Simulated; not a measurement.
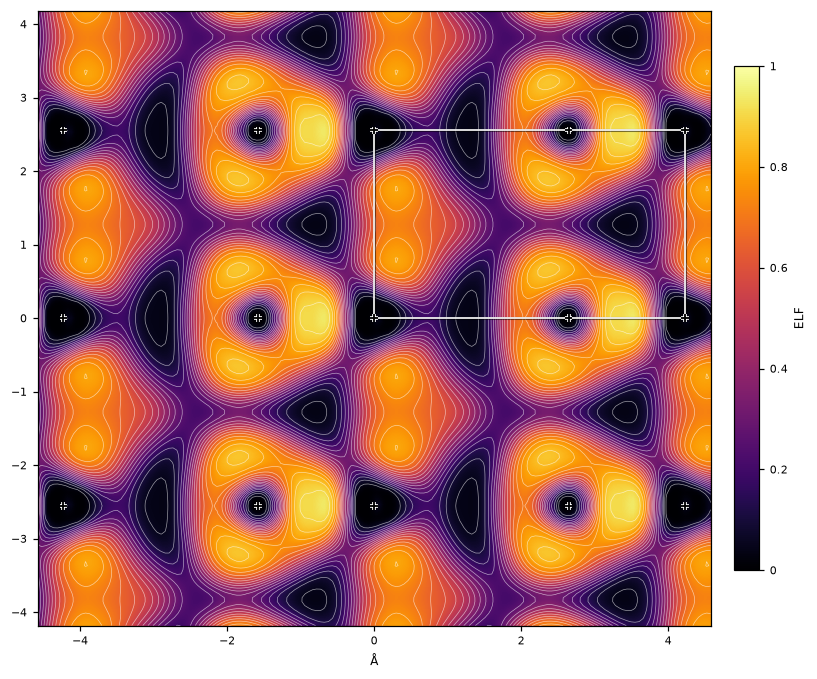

The electron localisation function on a plane through atoms (crosses mark nuclei in the plane).

Computed with an electronic-structure code, DFT r2SCAN, scalar-relativistic, plane waves, PAW.

Candidates:
A. Al2Ru, a = 3.12 Å, b = 3.12 Å, c = 8.44 Å, α = 90.00°, β = 90.00°, γ = 90.00°. Space group I4/mmm; a cell that goes back to a database of computed crystals (as listed there, or changed since), not necessarily the ambient phase; computed without spin polarisation.
B. BN, a = 2.55 Å, b = 2.55 Å, c = 4.23 Å, α = 90.00°, β = 90.00°, γ = 120.00°. Space group P6₃mc; a cell that goes back to a database of computed crystals (as listed there, or changed since), not necessarily the ambient phase; computed pressure about −5 GPa in this cell.

Which system is this?

Answer. Candidate B: BN on the (11̄0) plane of the conventional cell, which holds B and N. B–N (1.58 Å): the ELF peaks at about 0.95 between the atoms; a polar covalent bond.

Of two timed runs behind this (r2SCAN single point; inputs of 3 to 4 atoms), the shorter took 10 s of wall time and the longer 70 s, on 1 to 2 threads of Intel Xeon Platinum 8259CL (Skylake/Cascade Lake) or Intel Xeon at 2.5 GHz (Skylake/Cascade Lake). The hosts were shared with other jobs. The program was a development build.
